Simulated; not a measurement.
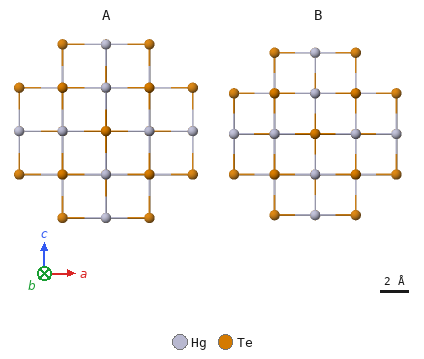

Two geometries of a crystal of HgTe (set up in Fm-3m), drawn at one scale. One is the start of a relaxation, the other its converged end. The picture is a ball-and-stick view of the conventional cell (4 times the calculation's cell), seen along the b axis. Lengths and directions refer to the drawn axes.

Method: Kohn-Sham DFT of a periodic cell, PBEsol with D4, built-in PAW. Set-up: plane-wave cutoff 420 eV; k-point mesh 7 × 7 × 7; occupations fermi-dirac; smearing width 0.05 eV; no spin polarisation; cell and atoms relaxed; force threshold 0.01 eV/Å; at most 40 steps.

### Which one is relaxed?

Structure B is the relaxed one. The run lets cell and atoms move. Over 4 accepted moves (5 points after the start) the energy falls by 172 meV per atom. All forces vanish by symmetry, so only the cell relaxes. The pressure goes from −7.60 to −0.02 GPa. The SCF was repeated once at an unchanged geometry on a basis and grid sized afresh for the cell, which shifted the energy by 1.0 meV per atom at most. No atom moves by more than 0.005 Å relative to the cell. Cell: a = b = c 6.360 → 5.949 Å (−6.5 %). Volume −18.1 %. Among the contacts that change: Hg–Te 3.180 → 2.975 Å. The space group stays Fm-3m (No. 225). The run took 5.1 s on 2 threads of Arm Neoverse V2, with other jobs on the host, peak memory 0.34 GiB.
